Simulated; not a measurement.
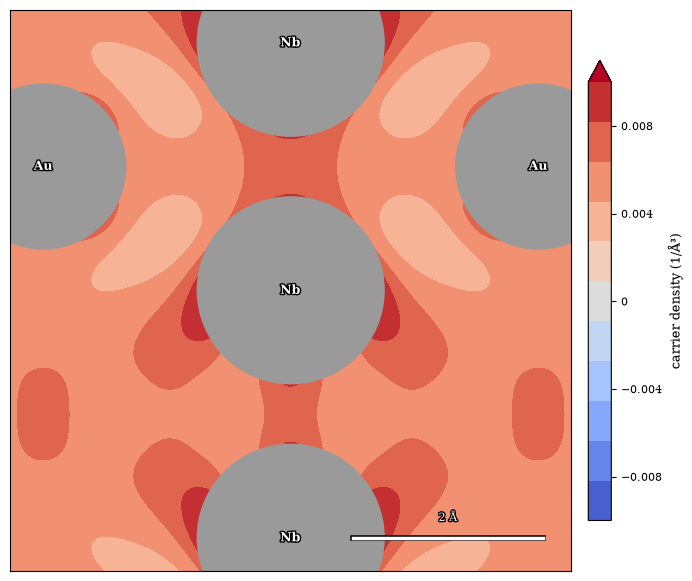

The picture shows: Nb3Au. Where the extra electron sits when 0.5 electron is added to the 8-atom cell of the calculation (uniform compensating background, atoms fixed); the change of density for each carrier, counted positive where the carrier is: a map on the (100) plane of the conventional cell, with grey discs over the atomic cores. Cores are masked to 1.0 Å (Nb) and 0.9 Å (Au).

Space group Pm-3n; the calculation finds a residual pressure of about 2 GPa at this fixed cell.

These are results of an electronic-structure code, DFT PBE, scalar-relativistic, plane waves, PAW, not measurements.

The plotted fields are those of the smooth pseudo-waves, so they aren't physical inside the PAW spheres.

```
Nb Au
1.0
     5.21500    0.00000    0.00000
     0.00000    5.21500    0.00000
     0.00000    0.00000    5.21500
Nb Au
6 2
Direct
  0.25000 0.00000 0.50000
  0.50000 0.75000 0.00000
  0.75000 0.00000 0.50000
  0.50000 0.25000 0.00000
  0.00000 0.50000 0.75000
  0.00000 0.50000 0.25000
  0.00000 0.00000 0.00000
  0.50000 0.50000 0.50000
```

> Describe the change of density.

The added electron is spread through the whole cell, and no element is preferred much beyond its share of the volume; the electrons' screening of the uniform background evens it out. Over the whole cell, outside the cores, it is densest at the edge of the masked core of Nb. The counter-flow of charge adds up to under 0.1 e for each carrier. These are shares of the net change, screening included; the states that take the carrier can be more concentrated. This is very heavy doping, far beyond the dilute limit.

Two timed runs behind this (inputs of 8 atoms) needed 19 s of wall time each, on 2 threads of Intel Xeon 6975P-C (Granite Rapids). Launch command: `dft run input.yaml --threads 2 --pin off --max-ram 5120MiB --backend cpu --events-out ev --progress --plain --runs-dir out`. The hosts were shared, so the times are rough. The program was a development build.
